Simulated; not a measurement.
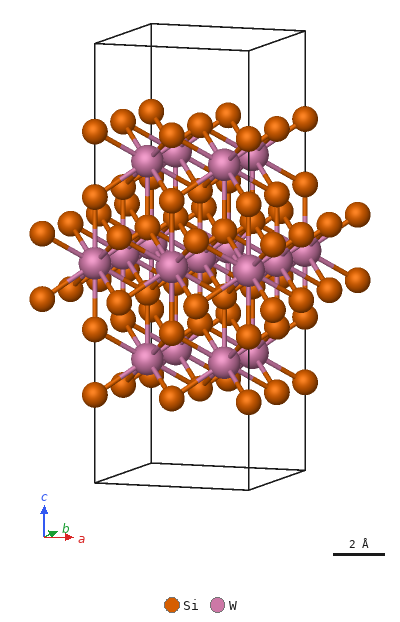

*The structure as given in the input (ball-and-stick view of the 2 × 2 repeat of the cell, with the vacuum cut short, seen slightly off an axis; bonded neighbours outside the cell are drawn too).*

# WSi$_{2}$: single-point calculation

WSi$_{2}$ (slab, 9 atoms in the cell), computed with DFT, PBE, plane waves, PAW, no spin polarisation (unnamed code).

The structure derives from a Materials Project entry. Figures and captions count atoms from 1; the log counts them from 0 in places.

### Input
```yaml
crystal:
  lattice:
    - [3.2291363681, 0.0, 0.0]
    - [0.0, 3.2291363681, 0.0]
    - [0.0, 0.0, 25.469739602]
  atoms:
    - { symbol: Si, position: [0.0, 0.0, 0.2944670859] }
    - { symbol: W, position: [0.5, 0.5, 0.3455629161] }
    - { symbol: Si, position: [0.0, 0.0, 0.3966587462] }
    - { symbol: Si, position: [0.5, 0.5, 0.4489041699] }
    - { symbol: W, position: [0.0, 0.0, 0.5] }
    - { symbol: Si, position: [0.5, 0.5, 0.5510958301] }
    - { symbol: Si, position: [0.0, 0.0, 0.6033412538] }
    - { symbol: W, position: [0.5, 0.5, 0.6544370839] }
    - { symbol: Si, position: [0.0, 0.0, 0.7055329141] }
kpoints:
  mp_grid: { grid: [11, 11, 1] }
hamiltonian:
  xc: pbe
  pseudopotentials: { kind: paw, source: jth }
scf:
  occupations: { method: gaussian, width: 0.1 }
output:
  forces: true
  eigenvalues: true
  stress: true
efield:
  axis: 3
  dipole_correction: true
  ramp_width: 0.04
```

Run on 4 threads of Arm Neoverse V2, 128 GiB of memory available, shared host.

Launch command:
```bash
dft run input.yaml --threads 4 --pin off --max-ram 8192MiB --backend cpu --events-out ev --progress --plain --runs-dir out
```

### Output
```
Warning: [file] the checks of this Si dataset prove no rule for summing its radial tables, as where they were carried onto another mesh than they were made on, and Gregory's rule is taken, under which a leading mesh point left out moves its sums only by what lay on the interval it spanned. That does not make them correct, and they differ from Quantum ESPRESSO's on this file; a re-export a fraction of a mesh step off can move them. hamiltonian.pseudopotentials.radial_quadrature: simpson_from_first_knot sums it by `pw.x`'s rule; on a PAW file no value gives `pw.x`'s numbers. What more to know: hamiltonian.pseudopotentials.radial_quadrature, in the input reference
Warning: [file] the checks of this W dataset prove no rule for summing its radial tables, as where they were carried onto another mesh than they were made on, and Gregory's rule is taken, under which a leading mesh point left out moves its sums only by what lay on the interval it spanned. That does not make them correct, and they differ from Quantum ESPRESSO's on this file; a re-export a fraction of a mesh step off can move them. hamiltonian.pseudopotentials.radial_quadrature: simpson_from_first_knot sums it by `pw.x`'s rule; on a PAW file no value gives `pw.x`'s numbers. What more to know: hamiltonian.pseudopotentials.radial_quadrature, in the input reference
Engine: dft, aarch64-unknown-linux-gnu
Pseudopotentials: kind: paw
Pseudopotential: Si, paw, valence charge 4, recommended cutoff 390 eV (normal), Si.paw
Pseudopotential: W, paw, valence charge 14, recommended cutoff 1290 eV (normal), W.paw
Functional definition: PBE
  parameter kappa = 0.804
  parameter beta = 0.06672455060314922
  exchange = pbe_x(kappa = kappa, mu = beta*pi^2/3)
  correlation = pbe_c(beta = beta)
Crystal: 9 atoms, lattice volume = 265.581 Å³
Basis set: ecut = 1290 eV, 27969 PW (Γ), exchange–correlation on 96×96×750 points (8 copies of the dense FFT grid, shifted against one another)
Bands: 42, of which v1, the nominal top of the filled ones, is band 33 counted from 1 (32 counted from 0)
Symmetry: 8 space group operations
k-points: 21 of 121
Non-local potential: Si, projectors of the file, l = 0: 2, l = 1: 2
Non-local potential: W, projectors of the file, l = 0: 2, l = 1: 2, l = 2: 2
PAW form: soft (Blöchl's): semilocal exchange-correlation on the pseudo side does not see the compensation charge
PAW one-centre angular grid: Si, 110 points (default); XC on 97 of its mesh's 825 points in the sphere
PAW one-centre angular grid: W, 590 points (default); XC on 131 of its mesh's 977 points in the sphere
Initial density: superposition of atomic densities (neutral atoms: chi_scale 0, normalization atom)
Initial wavefunctions: pseudopotential atomic-orbital guess
Functional: x = pbe(κ = 0.804, μ = 0.2195149727645171), c = pbe(β = 0.06672455060314922)
SCF iter   1: F=—  HF=-34846.995509 eV  |F-HF|=—  |Δ(HF+E_count)|=         —  Δρ=3.14e-2  dr2=1.61e1  ethr=3.10e-3  p=0.000 e·Å  D=8.04e-14 V/Å  ΔV_dip=-0.00 eV  dr2_dipole=1.80e-6  V_vac-E_F(+/−)=7.04/7.04 eV  ⟨swp⟩=11.9  Hψ=6380  notcnv=0
efield: sawtooth ramp at fractional position 0.9800 (placed from the atoms, in the widest stretch of the axis that holds none; the zero of the levels goes with the place), width 0.0400; the density the first Hamiltonian is built on has a dipole p = 0.000 e·Å; the dipole correction subtracts the counter field D = 8.04e-14 V/Å, which shifts the + side's vacuum level by -0.00 eV against the − side's; the planar-averaged density in the ramp window peaks in size at 3.9e-9 e/Å³
preconditioner: auto → LDOS  [insulator: Δε(μ)=0.111 eV  Ē_g=7.063 eV  σ=0.100 eV  W_gap=0.53  n_scr=44 (ndim 8)  ℏωp=14.8 eV  f_vac=0.445  D(μ)=1.69/eV (n_scr^D=8)  ε∞_Penn≈5.4  β→1.0]
SCF iter   2: F=—  HF=-34847.459004 eV  |F-HF|=—  |Δ(HF+E_count)|=   4.63e-1  Δρ=2.88e-2  dr2=3.64e1  ethr=3.10e-3  p=0.001 e·Å  D=6.71e-4 V/Å  ΔV_dip=-0.02 eV  dr2_dipole=1.69e-3  V_vac-E_F(+/−)=2.21/2.23 eV  ⟨swp⟩=6.8  Hψ=2522  notcnv=0  defer=70  recentre
SCF iter   3: F=—  HF=-34845.382009 eV  |F-HF|=—  |Δ(HF+E_count)|=    2.08e0  Δρ=1.17e-2  dr2=1.79e0  ethr=3.10e-3  p=0.000 e·Å  D=1.87e-4 V/Å  ΔV_dip=-0.00 eV  dr2_dipole=2.74e-5  V_vac-E_F(+/−)=5.46/5.47 eV  ⟨swp⟩=6.0  Hψ=2519  notcnv=0  defer=52
SCF iter   4: F=—  HF=-34845.222060 eV  |F-HF|=—  |Δ(HF+E_count)|=   1.60e-1  Δρ=3.51e-3  dr2=1.06e-1  ethr=2.71e-3  p=-0.000 e·Å  D=-3.55e-6 V/Å  ΔV_dip=0.00 eV  dr2_dipole=7.39e-6  V_vac-E_F(+/−)=4.46/4.46 eV  ⟨swp⟩=2.6  Hψ=1278  notcnv=0  defer=55
SCF iter   5: F=—  HF=-34845.216938 eV  |F-HF|=—  |Δ(HF+E_count)|=   5.12e-3  Δρ=1.31e-3  dr2=2.67e-2  ethr=1.60e-4  p=0.000 e·Å  D=6.99e-5 V/Å  ΔV_dip=-0.00 eV  dr2_dipole=3.00e-7  V_vac-E_F(+/−)=4.44/4.44 eV  ⟨swp⟩=2.3  Hψ=1357  notcnv=0  defer=56
SCF iter   6: F=—  HF=-34845.216132 eV  |F-HF|=—  |Δ(HF+E_count)|=   8.06e-4  Δρ=2.63e-4  dr2=4.41e-4  ethr=4.04e-5  p=0.000 e·Å  D=4.90e-5 V/Å  ΔV_dip=-0.00 eV  dr2_dipole=4.10e-8  V_vac-E_F(+/−)=4.51/4.51 eV  ⟨swp⟩=1.8  Hψ=949  notcnv=0  defer=56
SCF iter   7: F=—  HF=-34845.216445 eV  |F-HF|=—  |Δ(HF+E_count)|=   3.13e-4  Δρ=8.86e-5  dr2=1.18e-4  ethr=6.68e-7  p=0.000 e·Å  D=9.60e-6 V/Å  ΔV_dip=-0.00 eV  dr2_dipole=1.09e-9  V_vac-E_F(+/−)=4.53/4.53 eV  ⟨swp⟩=4.7  Hψ=1996  notcnv=0  defer=56
SCF iter   8: F=—  HF=-34845.216442 eV  |F-HF|=—  |Δ(HF+E_count)|=   3.46e-6  Δρ=3.29e-5  dr2=7.47e-6  ethr=1.78e-7  p=0.000 e·Å  D=1.46e-6 V/Å  ΔV_dip=-0.00 eV  dr2_dipole=5.45e-11  V_vac-E_F(+/−)=4.53/4.53 eV  ⟨swp⟩=4.4  Hψ=2172  notcnv=0  defer=56
SCF iter   9: F=—  HF=-34845.216190 eV  |F-HF|=—  |Δ(HF+E_count)|=   2.52e-4  Δρ=1.02e-5  dr2=1.09e-6  ethr=1.13e-8  p=-0.000 e·Å  D=-1.34e-7 V/Å  ΔV_dip=0.00 eV  dr2_dipole=1.99e-10  V_vac-E_F(+/−)=4.53/4.53 eV  ⟨swp⟩=4.7  Hψ=2657  notcnv=0  defer=56
SCF iter  10: F=—  HF=-34845.216190 eV  |F-HF|=—  |Δ(HF+E_count)|=   1.88e-7  Δρ=4.99e-6  dr2=3.33e-7  ethr=1.66e-9  p=0.000 e·Å  D=1.66e-7 V/Å  ΔV_dip=-0.00 eV  dr2_dipole=1.98e-11  V_vac-E_F(+/−)=4.53/4.53 eV  ⟨swp⟩=4.9  Hψ=2310  notcnv=0  defer=56
SCF iter  11: F=-34845.216190 eV  HF=-34845.216190 eV  |F-HF|=1.44e-8  |Δ(HF+E_count)|=   1.15e-7  Δρ=7.47e-7  dr2=1.01e-8  ethr=1.52e-10  p=-0.000 e·Å  D=-6.69e-8 V/Å  ΔV_dip=0.00 eV  dr2_dipole=1.27e-12  V_vac-E_F(+/−)=4.53/4.53 eV  ⟨swp⟩=23.9  Hψ=8635  notcnv=0
SCF 1 converged in 11 iterations: F = -34845.216190 eV  dr2 = 1.01e-8
  greatest PAW one-centre occupation: 0.999 electrons in one spin orbital (limit 2), on the W atom at site 4 (counted from 0), in its partial waves of l = 0
```

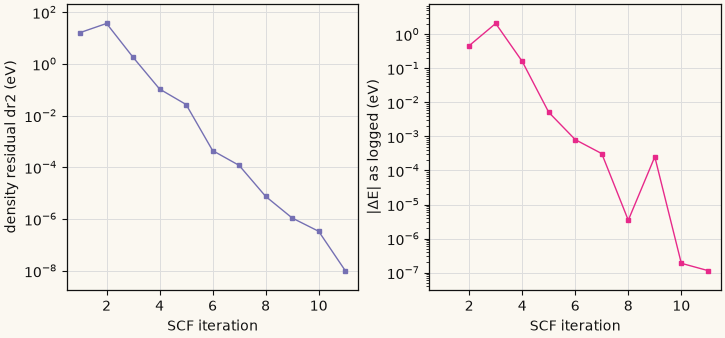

*Convergence of the self-consistent field: density residual dr2 and size of the energy change against the SCF iteration.*

The residual comes down, with one marked jump up, by a factor of about 2.5, at step 2.

```
SCF converged after 11 iterations
Free energy (F): -34845.216190 eV
Harris-Foulkes:  -34845.216190 eV  (|F-HF|=1.44e-8)
Internal energy: -34845.189429 eV  (E = F + TS)
E sigma→0 (E₀):  -34845.202810 eV
Entropy (-TS):   -0.026761 eV (-2.973 meV/atom)
Fermi energy:    5.029730 eV
Dipole field:    D = 0.000001 V/Å  (p = 0.000002 e·Å, saw-weighted, corrected)
Work function:   Φ+ = 4.5293 eV   Φ− = 4.5293 eV
Levels:          The Fermi level and band energies are counted from a zero that moves with the ramp; work functions are not
--- Per-component energies (eV) ---
  E_band       = -990.847356
  E_kinetic    = 822.449386
  E_local      = -50703.744057  (includes V_loc(G=0)·N_el)
  E_nonlocal   = 975.487868
  E_hartree    = 24863.717461
  E_xc         = -1021.448637
  E_vxc        = -632.418297  (∫ρ·V_xc dr)
  E_paw        = -28961.392043  (= ΣΔE_a)
  E_vpaw       = -1180.031534  (= ΣTr[D̂ρ^β])
  E_aug_tail   = 0.000014  (compensation charges beyond the density's cutoff)
  E_efield     = 0.000000  (sawtooth field / dipole correction)
  E_vefield    = 0.000000  (∫n·V_field dr)
  E_ewald      = 19179.740577
  E_smearing   = -0.026761  (= −TS)
  E_closure    = -0.000000  (closes the sum)
  Σ components = -34845.216190   (vs F -34845.216190, Δ=0.00e0)
--- Forces (eV/Å), atoms counted from 1 ---
  atom   1  Si     0.00000000     0.00000000     0.31053716
  atom   2  W     -0.00000000     0.00000000     0.21218250
  atom   3  Si     0.00000000     0.00000000    -0.29846361
  atom   4  Si    -0.00000000     0.00000000    -0.40139737
  atom   5  W      0.00000000     0.00000000    -0.00000474
  atom   6  Si    -0.00000000     0.00000000     0.40139764
  atom   7  Si     0.00000000     0.00000000     0.29846583
  atom   8  W     -0.00000000     0.00000000    -0.21217846
  atom   9  Si     0.00000000     0.00000000    -0.31053814
  max |Σ_I F_I| component: 8.24e-7 eV/Å
--- Stress (GPa, compression-positive) ---
       -1.159132       0.000000       0.000000
        0.000000      -1.159132       0.000000
        0.000000       0.000000      -1.390395
  P = ⅓ Tr σ = -1.2362 GPa (-12.362 kbar)
--- Band table (eV; the first three rows and the last of 21) ---
  k-point 0: bands = ["-68.7625", "-68.7625", "-68.7129", "-33.0032", "-33.0026", "-32.9659", "-32.9659", "-32.9659", "-32.9659", "-32.9514", "-32.9493", "-32.9493", "-8.4666", "-7.6203", "-6.0524", "-4.9573", "-3.2327", "-0.9828", "-0.3751", "1.5403", "1.7844", "1.9230", "2.6043", "2.6365", "2.6365", "2.9373", "3.3326", "3.3326", "4.5151", "4.5151", "5.5796", "5.5796", "5.7078", "5.8404", "5.9048", "5.9380", "5.9744", "6.9099", "6.9099", "7.8683", "7.9063", "7.9063"]
  k-point 1: bands = ["-68.7619", "-68.7619", "-68.7123", "-33.0014", "-33.0009", "-32.9822", "-32.9822", "-32.9657", "-32.9644", "-32.9644", "-32.9496", "-32.9478", "-8.3362", "-7.4979", "-5.9086", "-4.8564", "-3.1494", "-0.9671", "-0.2858", "1.3212", "1.5923", "1.9252", "2.1506", "2.6332", "2.7127", "2.8411", "3.2452", "3.3568", "4.2793", "4.5502", "4.9866", "5.2670", "5.2870", "5.4944", "5.6663", "6.0974", "6.5751", "6.7970", "7.4265", "7.6066", "7.9776", "8.6169"]
  k-point 2: bands = ["-68.7604", "-68.7604", "-68.7108", "-33.0256", "-33.0256", "-33.0097", "-32.9964", "-32.9959", "-32.9604", "-32.9603", "-32.9447", "-32.9437", "-7.9515", "-7.1389", "-5.4908", "-4.5604", "-2.9257", "-1.0451", "-0.0623", "0.3807", "0.8302", "1.7777", "1.8798", "2.5262", "2.8761", "2.9196", "2.9873", "3.3253", "3.7807", "4.2880", "4.3171", "4.5306", "4.8123", "5.4662", "5.4984", "6.1594", "6.7848", "6.9024", "7.2948", "7.9371", "8.5118", "8.6849"]
  k-point 20: bands = ["-68.7491", "-68.7491", "-68.6993", "-33.1361", "-33.1360", "-33.1357", "-33.1356", "-33.1211", "-33.1206", "-32.9603", "-32.9602", "-32.9082", "-4.2879", "-4.0365", "-3.9774", "-2.0558", "-1.5832", "-1.4595", "-1.0066", "-0.5535", "-0.2465", "0.4338", "0.8949", "1.3119", "1.3693", "1.3914", "1.4264", "2.4109", "2.6253", "2.8620", "3.1937", "3.2336", "3.6785", "4.9846", "6.2336", "7.1529", "7.8405", "7.9651", "7.9828", "8.1142", "8.2434", "8.5899"]
```

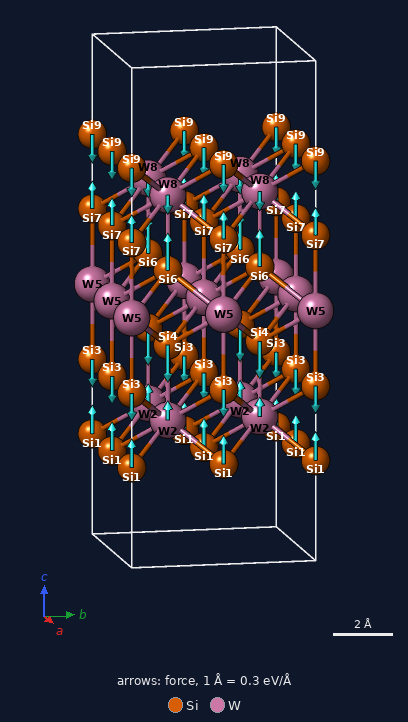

*Forces on the atoms as teal arrows (ball-and-stick view of the 2 × 2 repeat of the cell, with the vacuum cut short, seen slightly off an axis; atoms are numbered from 1 in the order of the input).*

The largest act on Si4, Si6 (0.40 eV/Å); Si1, Si9 (0.31 eV/Å); Si3, Si7 (0.30 eV/Å); W2, W8 (0.21 eV/Å). The geometry is not a stationary point of this energy.

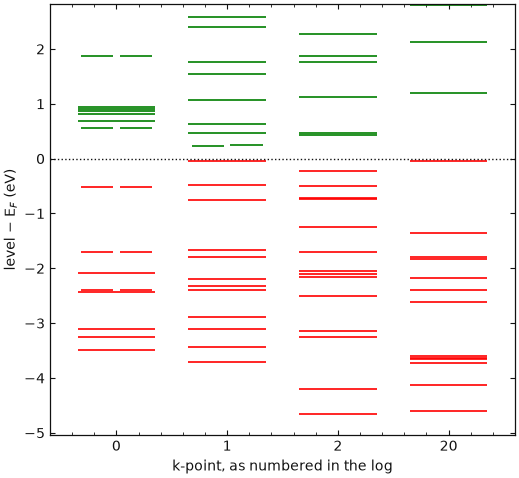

*Kohn–Sham levels near the Fermi level (dotted) at the few k-points that the log prints; levels within 0.02 eV of each other stand side by side.*

The system is metallic on the full mesh.

### Key numbers

| quantity | value |
| --- | --- |
| outcome | converged |
| electrons treated | 66 |
| free energy | −34845.2162 eV |
| Fermi energy | 5.030 eV |
| gap on the k-point mesh | none (metallic) |
| largest force (length of the vector) | 0.401 eV/Å |
| wall time | 42 s (CPU time 2.7 min) |
| peak memory | 2.4 GiB |

### Notes

Settings noted for this run: hamiltonian.pseudopotentials set to {"kind": "paw", "source": "jth"}; basis.ecutwfc removed. Spin–orbit coupling is left out, which matters for W.
